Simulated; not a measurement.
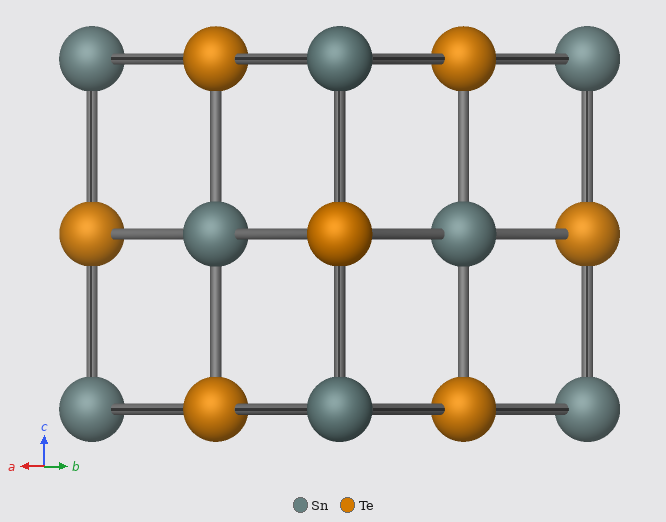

We look at a ball-and-stick model of the crystal along [110]. The conventional unit cell is outlined; an atom on or near a face, edge or corner is repeated at each equivalent position.

Cell parameters: a = 6.21 Å, b = 6.21 Å, c = 6.21 Å, α = 90.00°, β = 90.00°, γ = 90.00°.

The composition is SnTe.

Q: What lattice type does the structure have?

A: Face-centred cubic.

Q: How is Te coordinated?

A: Each Te has six Sn in an octahedral arrangement at about 3.1 Å.

Q: In how many dimensions do the bonds extend?

A: The bonds build a three-dimensional framework.

The structure comes from a structure as deposited in the Crystallography Open Database. The cell was then strained or its atoms displaced on purpose. The program was used for an electronic-structure calculation on it.

At this level of theory the cell isn't at rest (compressed, at 5 GPa), so its distances can differ from those at equilibrium, the more so the softer the solid.

Time and hardware: a run of the calculation behind this (2 atoms in its input) took 7 s of wall time on one thread of Intel Xeon Platinum 8259CL (Skylake/Cascade Lake). The host was shared, and the program was a development build.
